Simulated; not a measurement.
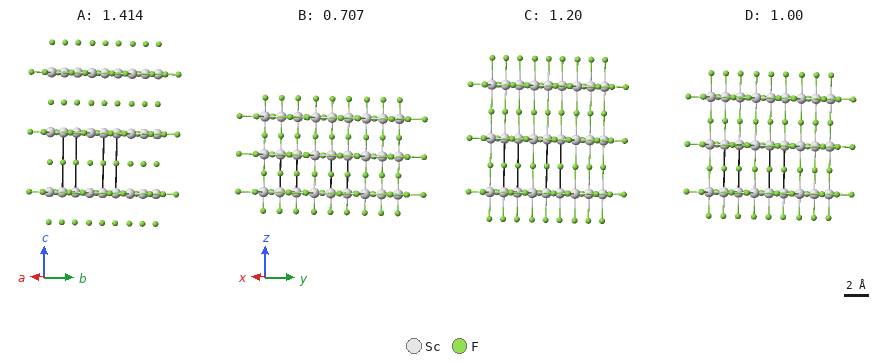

A scan of solid ScF₃ (Pm-3m): the ratio of the cell's length along z to its lengths across, counted as 1 for the reference, is changed at fixed volume (a tetragonal or Bain path), with the atoms kept at their fractional coordinates. x, y and z are the Cartesian axes of the input. The picture is a ball-and-stick view of the cell of the calculation, repeated 2 × 2 × 2 with one cell outlined, seen along the a axis, with a slight tilt.

Computed with an electronic-structure code, DFT PBEsol, scalar-relativistic, plane waves, PAW. Settings: plane-wave cutoff 420 eV; k-point mesh 6 × 6 × 6; occupations gaussian; smearing width 0.05 eV; no spin polarisation. Energies (free energies at the smearing named) are counted from the cell as listed in its source, which wasn't relaxed.

Rank the frames from lowest to highest energy.

Lowest first: D (the relative ratio 1.00, 0 meV/atom), C (the relative ratio 1.20, 238 meV/atom), A (the relative ratio 1.414, 828 meV/atom), B (the relative ratio 0.707, 1433 meV/atom). Over the whole scan: of the computed points the lowest is at the relative ratio 1.00, 0 meV/atom. The end points stand at 1433 meV/atom (0.707) and 828 meV/atom (1.414). The distortion takes the space group from Pm-3m to P4/mmm. At the relative ratio 1.414 the cell of the drawing goes a 4.012 → 3.575 Å, b 4.012 → 3.575 Å, c 4.012 → 5.055 Å.

Time and hardware: 5 of the runs behind this (PBEsol single point; inputs of 4 atoms) took 1.8 to 3.2 s of wall time each (median 3.1 s), on one thread (processor not recorded). Launch command: `dft run input.yaml --threads 1 --pin off --max-ram 1228MiB --backend cpu --events-out ev --progress --plain --runs-dir out`. The program was a development build.
